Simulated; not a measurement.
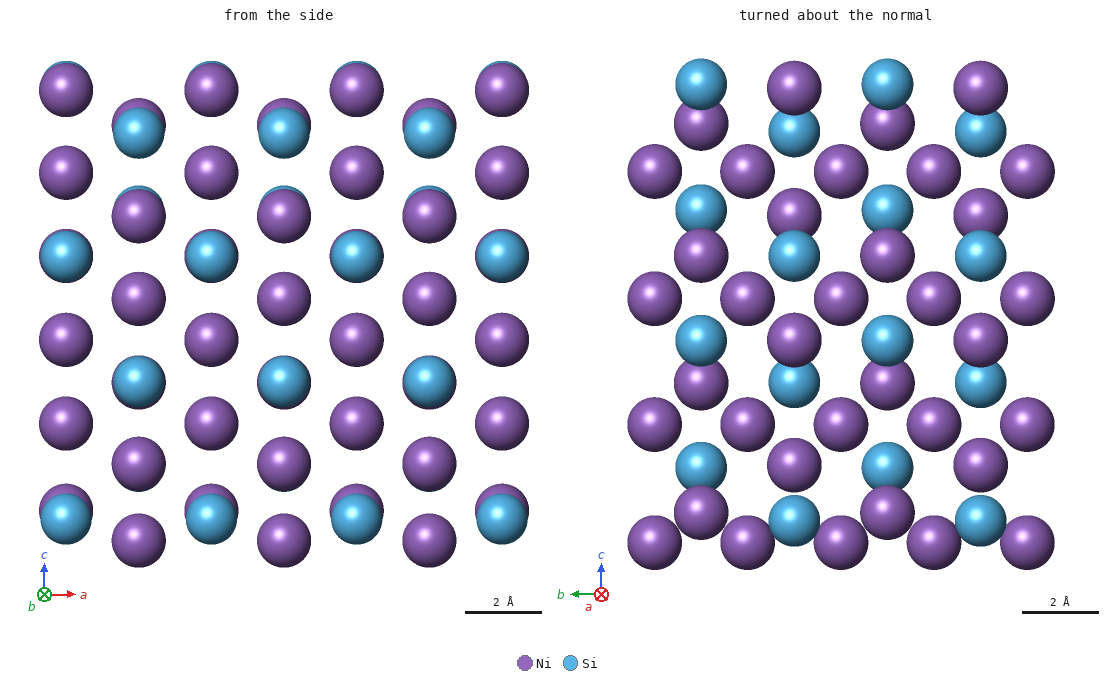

A spheres-only picture of a periodic slab, seen from the side and turned about the normal. The surface normal points up in side views; the vacuum is left out. 3×2 cells are drawn in the plane, with atoms at the edges repeated.

The cell holds 8 Si, 16 Ni. The slab was cut from bulk SiNi2 (P6_3/mmc).

Question: How is each face terminated?

Answer: The top face ends in Ni and Si, the bottom face in Ni. The faces differ, so the slab can carry a dipole.

Question: Read the thickness off the scale bar.

Answer: About 12 Å from the lowest to the highest atom.

Question: Name the atomic layers in order from the top face down.

Answer: Twelve planes: SiNi / SiNi / Ni / SiNi / SiNi / Ni / SiNi / SiNi / Ni / SiNi / SiNi / Ni.

Question: On which plane does the slab lie?

Answer: (1 0 0).

Method used: unnamed code, DFT PBEsol, scalar-relativistic, plane waves, PAW. It ran with an energy cutoff of 420 eV, k-grid 9×7×1, Gaussian smearing of 0.1 eV, no spin polarisation (a spin-restricted run, not always the ground state).

Question: How large is the work function at the top and at the bottom?

Answer: 4.75 eV at the top and 5.00 eV at the bottom.

Source of the structure: a structure as deposited in the Crystallography Open Database, from which, or from its relaxed cell, a slab was cut. The atoms were relaxed in a fixed cell with DFT PBEsol, scalar-relativistic, plane waves, PAW.

Time and hardware: the PBEsol relaxation behind this (24 atoms in its input) took 5.7 min (wall time) on 4 threads of Intel Xeon 6975P-C (Granite Rapids), with a peak memory of 3 GiB. Launch command: `dft run input.yaml --threads 4 --pin off --max-ram 10240MiB --backend cpu --events-out ev --progress --plain --runs-dir out`. The host was shared, and the program was a development build.
